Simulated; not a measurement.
System: HgH.

```
Hg H
1.0
     3.51367    0.00000    0.00000
    -1.75683    3.04293    0.00000
     0.00000    0.00000    5.33913
Hg H
2 2
Direct
  0.66667 0.33333 0.75000
  0.33333 0.66667 0.25000
  0.00000 0.00000 0.00000
  0.00000 0.00000 0.50000
```

Space group P6₃/mmc; a cell that goes back to a database of computed crystals (as listed there, or changed since), not necessarily the ambient phase.

Level of theory: DFT r2SCAN, scalar-relativistic, plane waves, PAW.

Question: Predict the valence pseudo-density and electron localisation function between the atoms.

Answer: Hg–H (2.43 Å): ρ is about 0.33 e/Å³ halfway; the ELF climbs to about 1 towards the hydrogen.

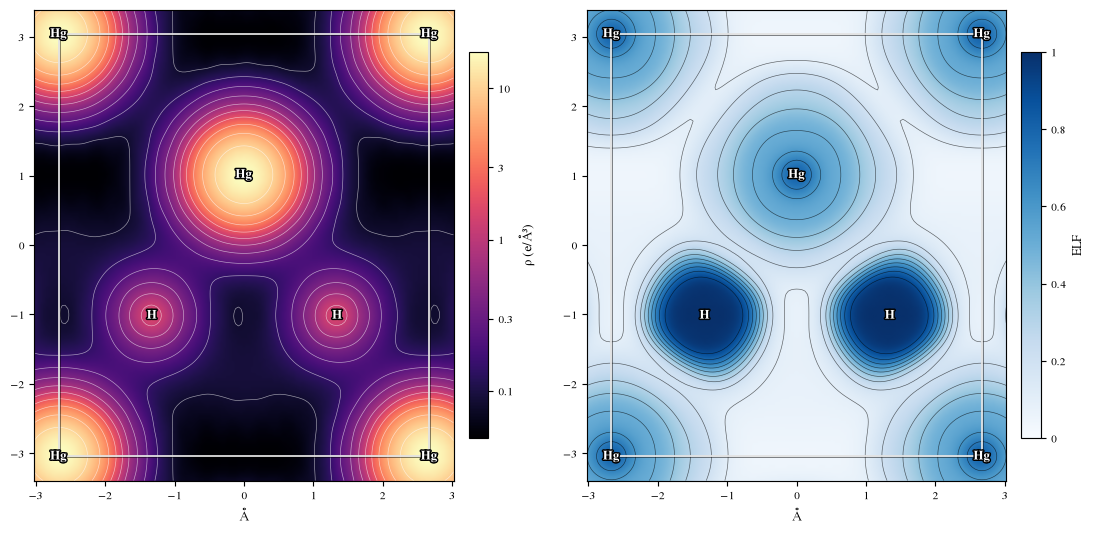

Computed valence pseudo-density and electron localisation function on the (110) plane of the conventional cell, in this order. 

Core electrons are frozen (PAW), and the valence fields are smoothed inside the atomic spheres.

Cost: the r2SCAN cell relaxation behind this (4 atoms in its input) took 38 s (wall time) on 2 threads of Arm Neoverse V2, with a peak memory of 0.56 GiB. The host was shared, and the program was a development build.
